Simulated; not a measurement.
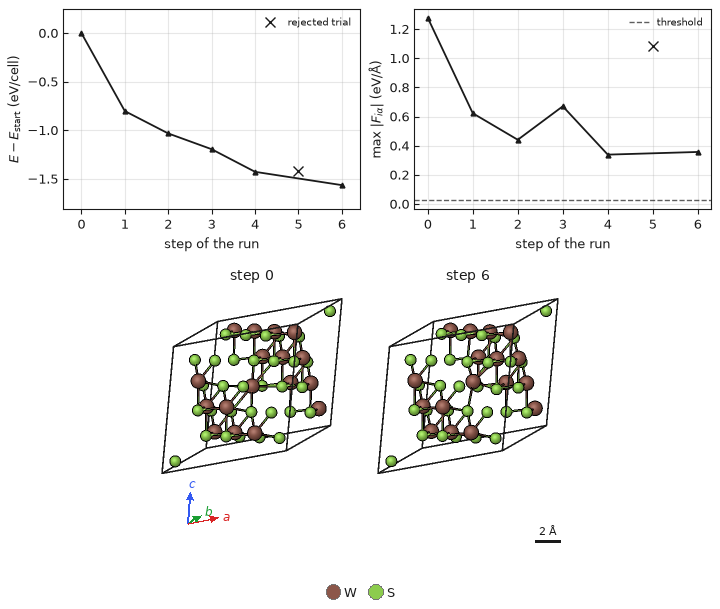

First and last geometry of a relaxation of a defect cell of composition W$_{17}$S$_{32}$, with the history of the run. A ball-and-stick model of the cell of the calculation (origin shifted), seen slightly off an axis.

Case: W interstitial, charge +0, atoms relaxed at the host's cell.

Computed with DFT PBE, scalar-relativistic, plane waves, PAW. Settings: plane-wave cutoff 420 eV; k-point mesh 2 × 2 × 2; occupations gaussian; smearing width 0.01 eV; mesh shifted by (0.5, 0.5, 0.5); no spin polarisation; atoms relaxed in a fixed cell; force threshold 0.025 eV/Å; at most 45 steps.

> What do the curves and the structures tell?

The run was cut off at its time limit before the relaxation converged, so the last structure is only a point on the way. The energy falls by 1.564 eV per cell of the calculation in 5 accepted moves (6 points after the start). The largest force component goes from 1.3 to 0.36 eV/Å. The line search rejected the trial step at point 5 of the run, counted from 0. The largest move is that of a W atom, 0.61 Å along [1 1 1]. By element the largest moves are W 0.61 Å, S 0.27 Å. The lattice vectors keep their values. Among the contacts that change: W–W 3.753 → 2.933 Å, S–W 2.873 → 2.340 Å, S–W 2.817 → 2.339 Å, S–W 2.813 → 3.212 Å. New near contacts form: W–W (3.75 → 2.93 Å). Bond angles that change, for instance: S–W–S 67.4° → 91.1°, S–W–S 68.1° → 90.6°, S–W–S 177.8° → 159.2°. Cost: 6.5 min on 4 threads of Arm Neoverse V2 (shared host), peak memory 3.8 GiB.

| step | E − E(0), meV/atom | largest force component, eV/Å | note |
| --- | --- | --- | --- |
| 0 | 0.00 | 1.2773 |  |
| 1 | -16.37 | 0.6228 |  |
| 2 | -21.07 | 0.4407 |  |
| 3 | -24.38 | 0.6705 |  |
| 4 | -29.13 | 0.3387 |  |
| 5 | -28.95 | 1.0812 | rejected |
| 6 | -31.93 | 0.3571 |  |
